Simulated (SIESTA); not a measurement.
**AlCo: 6 runs along one coordinate**

System: AlCo (Pm-3m, 2 atoms in the cell).
Method: Kohn-Sham DFT of a periodic cell, PBE, PseudoDojo 0.4 standard, converted to PSML, spin-polarised (SIESTA 5.4.2).

The 6 runs differ only in the geometry, by an even scaling of the cell at fixed fractional positions. The structure derives from a Materials Project entry.

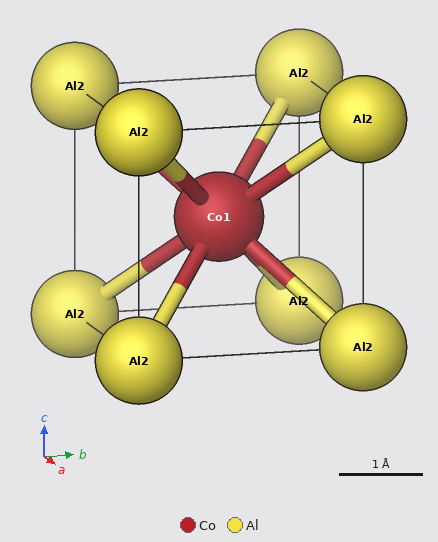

Figure 1. The structure of run 4 (ball-and-stick view of the cell of the calculation, seen slightly off an axis; atoms are numbered from 1 in the order of the input). An atom can appear more than once, as a periodic image.

### Input of run 4
```
SystemName                      AlCo
SystemLabel                     AlCo
NumberOfSpecies                 2
NumberOfAtoms                   2
%block ChemicalSpeciesLabel
  1  27 Co
  2  13 Al
%endblock ChemicalSpeciesLabel

LatticeConstant                 1.0 Ang
%block LatticeVectors
     2.8194032100     0.0000000000     0.0000000000
     0.0000000000     2.8194032100     0.0000000000
     0.0000000000     0.0000000000     2.8194032100
%endblock LatticeVectors
AtomicCoordinatesFormat         Fractional
%block AtomicCoordinatesAndAtomicSpecies
     0.5000000000     0.5000000000     0.5000000000  1  Co
     0.0000000000     0.0000000000     0.0000000000  2  Al
%endblock AtomicCoordinatesAndAtomicSpecies

%block kgrid.MonkhorstPack
    9   0   0  0.0
    0   9   0  0.0
    0   0   9  0.0
%endblock kgrid.MonkhorstPack
XC.Functional                   GGA
XC.Authors                      PBE
PAO.BasisSize                   DZP
PAO.EnergyShift                 0.003 Ry
Mesh.Cutoff                     800 Ry
Spin                            polarized
%block DM.InitSpin
    1   2.000
    2   0.000
%endblock DM.InitSpin
OccupationFunction              FD
ElectronicTemperature           0.05 eV
MaxSCFIterations                200
SCF.MustConverge                false
SCF.Mixer.Method                Pulay
SCF.Mixer.Weight                0.1
SCF.Mixer.History               10
SCF.DM.Tolerance                5.0e-05
SCF.H.Tolerance                 1.0e-03 eV
WriteForces                     true
Charge.Mulliken                 end
%block PAO.Basis
  Co 5
  n=3 0 2
    2.527 0.000
  n=4 0 2
    7.356 0.000
  n=3 1 2
    2.822 0.000
  n=4 1 1
    7.356
  n=3 2 2
    4.649 0.000
%endblock PAO.Basis
```

Command:
```bash
siesta < AlCo.fdf > AlCo.out 2>&1
```

Run 2 differs from it as follows:
```diff
-     2.8194032100     0.0000000000     0.0000000000
-     0.0000000000     2.8194032100     0.0000000000
-     0.0000000000     0.0000000000     2.8194032100
+     2.7812984956     0.0000000000     0.0000000000
+     0.0000000000     2.7812984956     0.0000000000
+     0.0000000000     0.0000000000     2.7812984956
```

### Results, with one run withheld

```csv
run,volume per atom (Å³),"free energy per atom, from the lowest run given (meV)",pressure (GPa)
1,10.533,60.27,21.12
2,10.758,?,?
3,10.982,16.65,10.39
4,11.206,5.36,5.88
5,11.430,0.04,1.83
6,11.654,0.00,−1.73
```

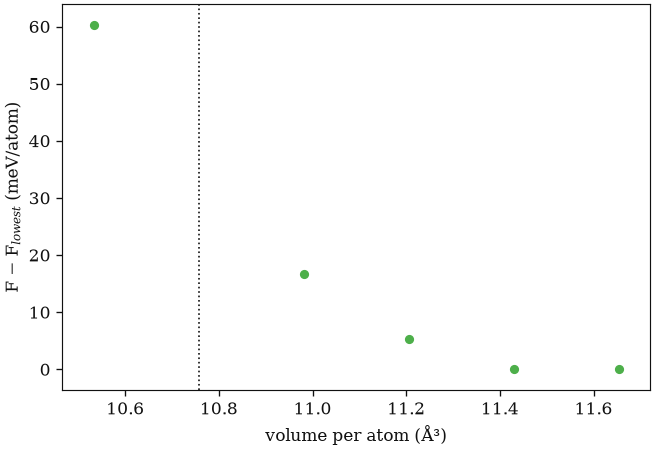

Figure 2. Free energy per atom of the runs given; the dotted line marks run 2.

Fit the runs given and predict run 2.

A cubic polynomial in V^(−2/3) (the Birch–Murnaghan form), fitted to the 5 runs given, misses them by at most 0.01 meV per atom. With x = V^(−2/3) − 0.20037 Å⁻², it reads F = 7.6268 + 3619.9 x + 4.0264e+05 x² + 1.0285e+06 x³ (meV per atom). At run 2 it gives 34.63 meV per atom, and the run itself gives 34.67. The slope of the fit gives a pressure −dF/dV of 15.45 GPa there, and the run prints 15.54 GPa. The two needn't agree exactly: the fit is approximate, and the printed stress is taken on a finite basis. The fit has its minimum at 11.542 Å³ per atom, where V d²F/dV² gives 184 GPa: the bulk modulus at this level, since symmetry fixes the shape and the positions.

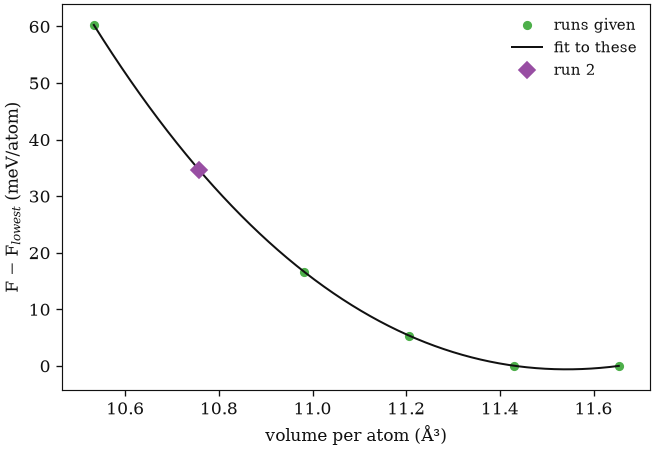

Figure 3. The fit and the withheld run.

### Some lines of the output (run 2)
```
[...]
outcell: Cell volume (Ang**3)        :     21.5151
stepf: Fermi-Dirac step function
siesta: Etot    =     -4224.664264
siesta: FreeEng =     -4224.676219
        iscf     Eharris(eV)        E_KS(eV)     FreeEng(eV)     dDmax    Ef(eV) dHmax(eV)
siesta: E_KS(eV) =            -4228.1230
siesta: E_KS - E_eggbox =     -4228.1230
siesta: Etot    =     -4228.123023
siesta: FreeEng =     -4228.126907
siesta:         Fermi =      -7.076796
siesta: Cell volume =         21.515072 Ang**3
    Orbital volume contribution        =           2.695604 eV
```

Notes: Points of doubt noted for this run: mulliken charges of long orbitals. With a small basis of atomic orbitals these values can differ much from converged plane-wave results.

Time and hardware: 6 timed runs behind this (PBE single point; inputs of 2 atoms) took 4.6 to 7.4 min of wall time each (median 5.1 min), on one thread of Arm Neoverse V2. The hosts were shared with other jobs.
